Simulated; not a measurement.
System: Ag2O, space group Pn-3m (No. 224), 6 atoms in the cell; cubic a = 4.718 Å. Run without spin-orbit coupling: r2SCAN, built-in PAW, 5×5×5 k mesh, 500 eV cutoff, Fermi-Dirac smearing of 0.05 eV. Run with it: r2SCAN, built-in PAW, 5×5×5 k mesh, 500 eV cutoff, Fermi-Dirac smearing of 0.05 eV. Neither carries moments.

Without spin-orbit coupling the direct gap is 0.28 eV at Γ.

What does spin-orbit coupling change near the gap?

The threefold valence top at Γ (six states with spin) splits into a twofold level on top and a fourfold one 0.21 eV below it, the reverse of the usual order. The vertical gap goes from 0.28 to 0.14 eV at Γ. The smallest gap over all k points computed narrows from 0.28 eV (valence top at Γ, conduction bottom at Γ) to 0.14 eV.

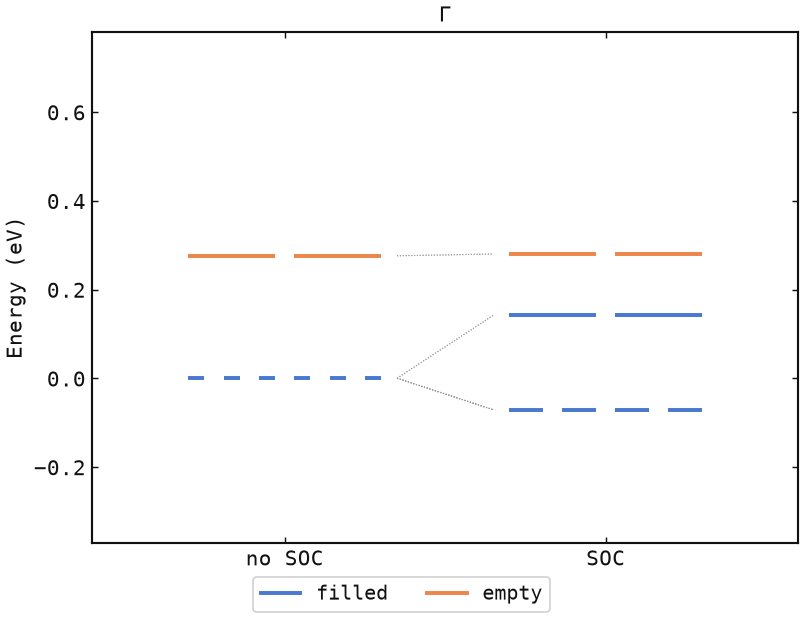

Levels at Γ, each bar one state with spin counted. Zero is the valence top without spin-orbit coupling, and the two sets are aligned on the mean of the six top valence states at Γ.

The PAW data sets were made with another functional. LDA, GGA and most meta-GGA functionals understate gaps.

Wall times with 6 atoms in the input: r2SCAN band structure, 22 s; r2SCAN band structure with spin-orbit coupling, 4.1 min. They ran on 2 threads of Arm Neoverse V1. Each time covers all that its run computed. The hosts were shared, so the times are rough. The program was a development build.
